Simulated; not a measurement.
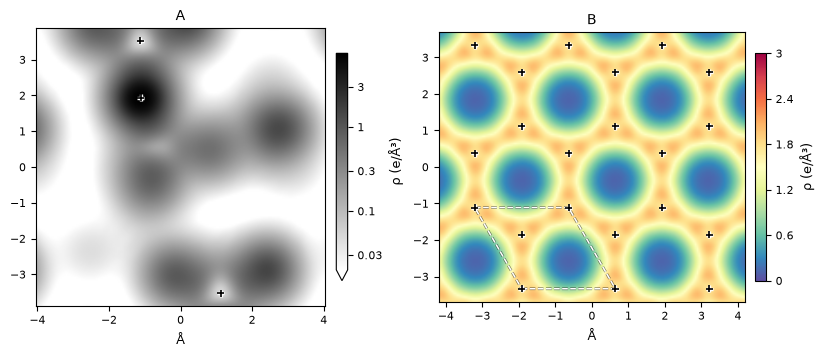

The valence pseudo-density of 2 systems, each on a plane through atoms (crosses mark nuclei in the plane).

Method: DFT LDA, scalar-relativistic, plane waves, PAW.

System 1: C, the (001) plane of the conventional cell. Space group R-3m; changed on purpose from its base cell (strain +0.050 along x and y, +0.000 along z, atoms carried along); computed pressure about −26 GPa in this cell.

```
C
1.0
     2.56723    0.00000    0.00000
    -1.28362    2.22329    0.00000
     0.00000    0.00000   53.05755
C
24
Direct
  0.00000 0.00000 0.23955
  0.66667 0.33333 0.57288
  0.33333 0.66667 0.90621
  0.66667 0.33333 0.09379
  0.33333 0.66667 0.42712
  0.00000 0.00000 0.76045
  0.00000 0.00000 0.09378
  0.66667 0.33333 0.42711
  0.33333 0.66667 0.76044
  0.66667 0.33333 0.23956
  0.33333 0.66667 0.57289
  0.00000 0.00000 0.90622
  0.00000 0.00000 0.03133
  0.66667 0.33333 0.36466
  0.33333 0.66667 0.69799
  0.66667 0.33333 0.30201
  0.33333 0.66667 0.63534
  0.00000 0.00000 0.96867
  0.33333 0.66667 0.03132
  0.00000 0.00000 0.36466
  0.66667 0.33333 0.69799
  0.33333 0.66667 0.30201
  0.00000 0.00000 0.63534
  0.66667 0.33333 0.96868
```

System 2: SiO$_{2}$, the (111) plane of the conventional cell. Space group P6₄22; a structure from a database of computed crystals, not necessarily the ambient phase; changed on purpose from its base cell (strain along c alone, the other axes held, atoms relaxed: -2.0 %); computed pressure about 3 GPa in this cell.

```
CELL_PARAMETERS angstrom
5.03870 0.00000 0.00000
-2.51935 4.36364 0.00000
0.00000 0.00000 5.41436
ATOMIC_POSITIONS crystal
Si 0.00000 0.50000 0.33333
Si 0.50000 0.50000 0.66667
Si 0.50000 0.00000 0.00000
O 0.58738 0.79369 0.83333
O 0.79369 0.58738 0.50000
O 0.79369 0.20631 0.16667
O 0.41262 0.20631 0.83333
O 0.20631 0.41262 0.50000
O 0.20631 0.79369 0.16667
```

**Match each panel to its system.**

Panel A is system 2, SiO$_{2}$: the plane holds Si and O. Si–O (1.60 Å): the density is about 1.3 e/Å³ at the midpoint. Panel B is system 1, C: the plane holds C. C–C (1.48 Å): the density is about 1.8 e/Å³ at the midpoint.

Wall times: LDA relaxation (9 atoms), 11 s; LDA single point (8 atoms), 38 s. They ran on 2 threads of virtual AMD Turin (Zen 5). Launch command: `dft run input.yaml --threads 2 --pin off --max-ram 5120MiB --backend cpu --events-out ev --progress --plain --runs-dir out`. The times give a sense of scale, and aren't a controlled comparison. The hosts were shared, and the program was a development build.
